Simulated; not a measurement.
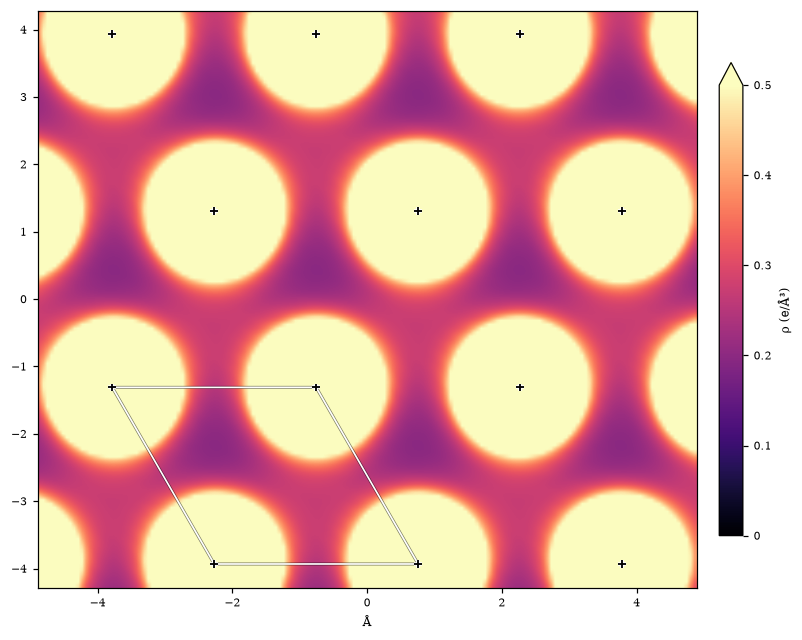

The valence pseudo-density on a plane through atoms (crosses mark nuclei in the plane).

Theory: DFT PBEsol, scalar-relativistic, plane waves, PAW.

Candidates:
A. Ta, a = 3.03 Å, b = 3.03 Å, c = 4.57 Å, α = 90.00°, β = 90.00°, γ = 120.00°. Space group P6₃/mmc; a cell that goes back to a database of computed crystals (as listed there, or changed since), not necessarily the ambient phase.
B. WC, a = 3.07 Å, b = 3.07 Å, c = 4.48 Å, α = 90.00°, β = 90.00°, γ = 90.00°. Space group I4/mmm; a structure from a database of computed crystals, not necessarily the ambient phase; changed on purpose from its base cell (strain +0.0300 x Voigt [1, 0, 0, 0, 0, 0], atoms carried along); computed pressure about −10 GPa in this cell.

> Which system is this?

Candidate A: Ta on the (001) plane of the conventional cell, which holds Ta. Ta–Ta (3.03 Å): ρ at the midpoint is about 0.25 e/Å³.

Of two timed runs behind this (PBEsol single point; inputs of 2 atoms), the shorter took 21 s of wall time and the longer 30 s, on one thread of Arm Neoverse V1. The hosts were shared, so the times are rough. The program was a development build.
